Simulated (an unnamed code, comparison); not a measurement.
System: BaPbO₃, space group Imma (No. 74).

How it was computed, with the unnamed code: density functional and related methods for the ideal system with static nuclei, beside a published experiment.

method PBEsol; wave cutoff 420 eV; k mesh 8x8x8.

The measurement: X-ray powder diffraction; ceramic.

Describe the result: the comparison of calculated and measured values of the lattice constant. The cases: a; c; b.

The mean deviation, computed less measured, is 0.021 Å and the mean absolute deviation 0.021 Å; every computed value is too high. The largest miss is that of c: 6.111 computed against 6.063 Å measured. The values, computed (measured): a 6.022 (6.020); c 6.111 (6.063); b 8.514 (8.501).

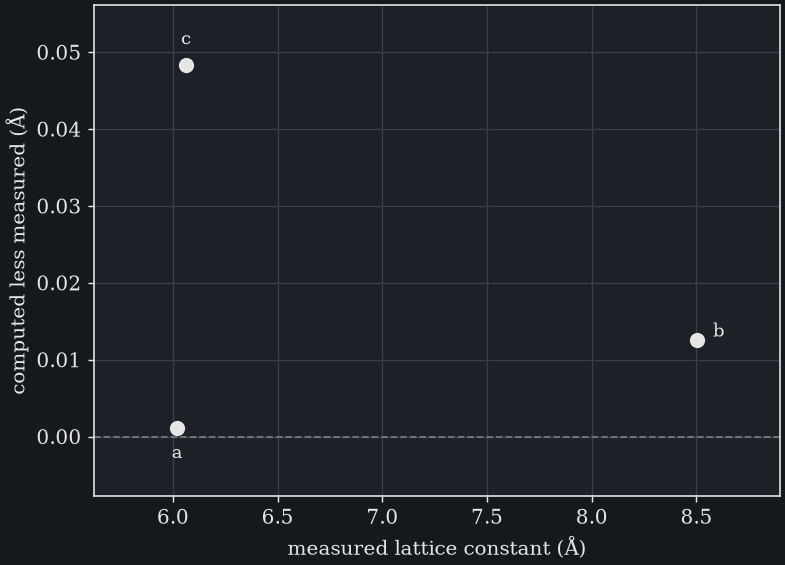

The deviations are plotted against the measured values.

Note: about the measurement of a: orthorhombic Ibmm symmetry assumed, as no monoclinic distortion was seen; same quantity, matched by size to the short axis of the start cell; a strict Ibmm to Imma relabelling would swap the two short axes, but the paper's lengths fit only this order; about the measurement of c: orthorhombic Ibmm symmetry assumed, as no monoclinic distortion was seen; same quantity, the middle axis, matched by size to the start cell's 6.06 Å; a strict axis relabelling would swap it with the shortest; about the measurement of b: orthorhombic Ibmm symmetry assumed, as no monoclinic distortion was seen; same quantity, the long doubled axis, which is c in Ibmm and b in Imma; 300 K against static nuclei.

Notes kept with the whole set of runs made for this paper; some concern runs or levels that aren't shown here:
- Cells, moduli and phonons were computed without spin-orbit coupling.
- Plain PBE (with or without D3, U or spin-orbit coupling) is not among the levels shown.
- r2SCAN is not among the levels shown.

Timing: 4 of the runs behind this (unnamed code; inputs of 10 atoms) needed 2.8 s to 4.1 min of wall time each, on 4 threads of Arm Neoverse V2 or Intel Xeon at 2.5 GHz (Skylake/Cascade Lake). For example: PBEsol single point, 2.8 s; PBEsol cell relaxation, 1.7 min. Launch command: `dft run input.yaml --threads 4 --pin off --max-ram 10240MiB --backend cpu --events-out ev --progress --plain --runs-dir out`. Each time covers all that its run computed. The hosts were shared, so the times are rough. The unnamed code was a development build.
